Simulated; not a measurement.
A series of calculations on NiO2

## 1. Relaxation

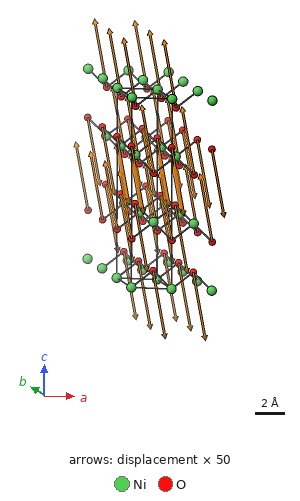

A relaxation of solid NiO₂ (set up in C2/m) (coarse preliminary run). The starting structure is drawn; orange arrows show the displacements (the part carried along by the change of the cell is left out), 50 times their true length.

Style: ball-and-stick. Shown: the larger cell on standard axes (3 times the calculation's cell), repeated 2 × 3 × 1 with one cell outlined, from a free direction.

Computed with DFT PBE+D3(BJ), scalar-relativistic, plane waves, PAW. Settings: plane-wave cutoff 420 eV; k-point mesh 8 × 8 × 4; occupations gaussian; smearing width 0.1 eV; no spin polarisation; cell and atoms relaxed; force threshold 0.05 eV/Å; at most 80 steps.

> Atoms of which element are displaced furthest, and by how much?

Oxygen: up to 0.098 Å, against 0.000 Å for nickel.

> Describe the change and its energy.

After 3 accepted moves (4 points after the start) the energy has fallen by 0.192 eV per cell of the calculation. Largest force component: 1.7 eV/Å at the start, 0.022 eV/Å at the end. Pressure: −12.13 GPa at the start and −0.22 GPa at the end. The SCF was repeated once at an unchanged geometry on a basis and grid sized afresh for the cell, which shifted the energy by 1.2 meV per cell of the calculation at most. The largest moves relative to the cell, 0.098 Å, are those of O atoms. Ni stays in place. Cell: a = b 2.815 → 2.814 Å (0.0 %), c 13.576 → 13.484 Å (−0.7 %). Volume −0.8 %. Some distances before and after: Ni–O 1.952 → 1.879 Å, Ni–O 1.922 → 1.878 Å. Among the angles between lasting bonds that change: O–Ni–O 93.2° → 97.0°, Ni–O–Ni 93.2° → 97.0°, O–Ni–O 86.8° → 83.0°. The space group stays C2/m (No. 12).

Limits of the set-up: an element that often carries a moment was run without spin polarisation.

## 2. Relaxation

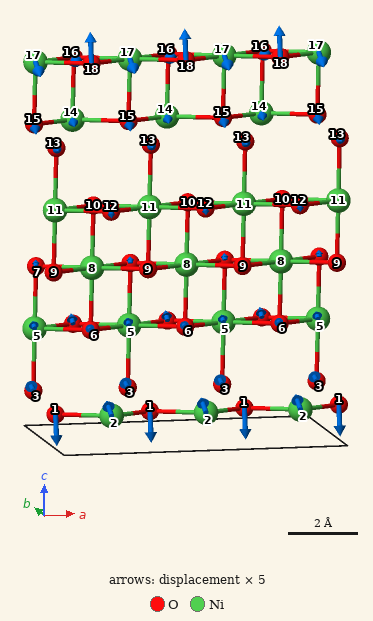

This is a relaxation of a slab of composition NiO2 (cut from the C2/m phase). The starting structure is drawn; blue arrows show the displacements, magnified 5 times.

Style: ball-and-stick. Shown: the 3 × 1 repeat of the cell, outlined in the plane, without the vacuum (origin shifted), slightly off an axis.

Case: (1 1 1) slab, atoms relaxed. The slab is the (1 1 1) face of NiO2.

These are results of DFT PBE+D3(BJ), scalar-relativistic, plane waves, PAW, not measurements.

Input
```yaml
crystal:
  lattice:
    - [2.8136135953, 0.0, 0.0]
    - [-0.0142470113, 5.5302158839, 0.0]
    - [0.0, 0.0, 25.0852297146]
  atoms:
    - { symbol: O, position: [0.9998728289, 0.9658404413, 0.2989807183] }
    - { symbol: Ni, position: [0.4987016773, 0.7418027055, 0.3032239585] }
    - { symbol: O, position: [0.9975305257, 0.5177649697, 0.3074671987] }
    - { symbol: O, position: [0.4985745062, 0.7076431468, 0.3776911349] }
    - { symbol: Ni, position: [0.9974033546, 0.483605411, 0.3819343751] }
    - { symbol: O, position: [0.496232203, 0.2595676752, 0.3861776153] }
    - { symbol: O, position: [0.9972761835, 0.4494458523, 0.4564015515] }
    - { symbol: Ni, position: [0.4961050319, 0.2254081165, 0.4606447917] }
    - { symbol: O, position: [0.9949338804, 0.0013703807, 0.4648880319] }
    - { symbol: O, position: [0.4959778608, 0.1912485578, 0.5351119681] }
    - { symbol: Ni, position: [0.9948067093, 0.967210822, 0.5393552083] }
    - { symbol: O, position: [0.4936355577, 0.7431730862, 0.5435984485] }
    - { symbol: O, position: [0.9946795382, 0.9330512633, 0.6138223847] }
    - { symbol: Ni, position: [0.4935083866, 0.7090135275, 0.6180656249] }
    - { symbol: O, position: [0.992337235, 0.4849757917, 0.6223088651] }
    - { symbol: O, position: [0.4933812155, 0.6748539688, 0.6925328013] }
    - { symbol: Ni, position: [0.9922100639, 0.450816233, 0.6967760415] }
    - { symbol: O, position: [0.4910389123, 0.2267784972, 0.7010192817] }
basis:
  ecutwfc: 420
kpoints:
  mp_grid: { grid: [9, 5, 1] }
hamiltonian:
  xc: pbe
  dispersion: d3bj
scf:
  occupations: { method: gaussian, width: 0.05 }
output:
  forces: true
  eigenvalues: true
  write_density: true
  write_potential: true
  elf: true
  volumetric_format: npy
relax:
  adjacent_minimum: "off"
  f_tol: 0.02
  max_steps: 60
efield:
  axis: 3
  dipole_correction: true
  ramp_width: 0.04
```

Command:
```bash
dft run input.yaml --threads 2 --pin off --max-ram 5120MiB --backend cpu --events-out ev --progress --plain --runs-dir out
```

### What happened in the run?

The largest moves relative to the layer's centre, 0.19 Å, are those of O1 and O18. O18 goes at 12° to the normal (+c side). Largest moves by element: O 0.19 Å, Ni 0.15 Å. The cell stays as it was. Some distances before and after: Ni17–O18 1.878 → 1.797 Å, Ni14–O16 1.878 → 1.888 Å, Ni2–O4 1.878 → 1.873 Å. Bond angles that change, for instance: O1–Ni2–O3 180.0° → 169.6°, O1–Ni2–O4 97.1° → 106.3°, O1–Ni2–O1 97.1° → 103.0°. Over 5 geometry steps the energy falls by 0.493 eV per cell of the calculation. The largest force component goes from 2.2 to 0.014 eV/Å.

Limits of the set-up: an element that often carries a moment was run without spin polarisation.

## 3. A change

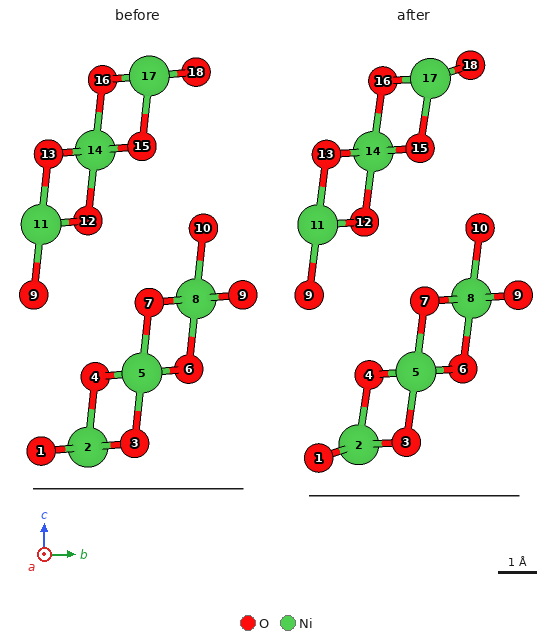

Left: a (1 0 −1) slab of NiO₂ as cut from the relaxed bulk. Right: the same structure after one change, at the same scale. A ball-and-stick model of the 3 × 1 repeat of the cell, outlined in the plane, without the vacuum, seen along the a axis.

Theory: DFT PBE+D3(BJ), scalar-relativistic, plane waves, PAW. Settings: plane-wave cutoff 420 eV; occupations gaussian; no spin polarisation. The k-mesh is chosen for each cell (12×12×6, 9×5×1). Smearing widths differ between the runs.

The atoms of the slab are relaxed at the bulk's in-plane cell.

Q: How do the computed properties respond?

A: The surface energy (mean of the two faces) falls from 1.58 to 1.33 J/m². The top spacing, between the NiO2 and NiO2 planes, goes from 1.97 to 2.03 Å (+3.1 %), the bottom one (NiO2 to NiO2) from 1.97 to 2.03 Å (+3.1 %). The top plane rumples by 0.42 Å. The lattice vectors keep their values. The largest moves relative to the layer's centre, 0.19 Å, are those of O1 and O18. O1 goes at 13° to the normal (−c side). By element the largest moves are O 0.19 Å, Ni 0.15 Å. Near-neighbour distances before and after: Ni–O 1.878 → 1.797 to 1.891 Å.

Limits of the set-up: an element that often carries a moment was run without spin polarisation.

Wall time of the runs, where recorded: PBE+D3(BJ) cell relaxation (3 atoms), 13 s; PBE+D3(BJ) single point (18 atoms), 34 s; PBE+D3(BJ) relaxation (2 runs, 18 atoms), 3 to 8 min each. They ran on 2 threads of various Intel Xeon processors. The times give a sense of scale, and aren't a controlled comparison. The hosts were shared, and the program was a development build.
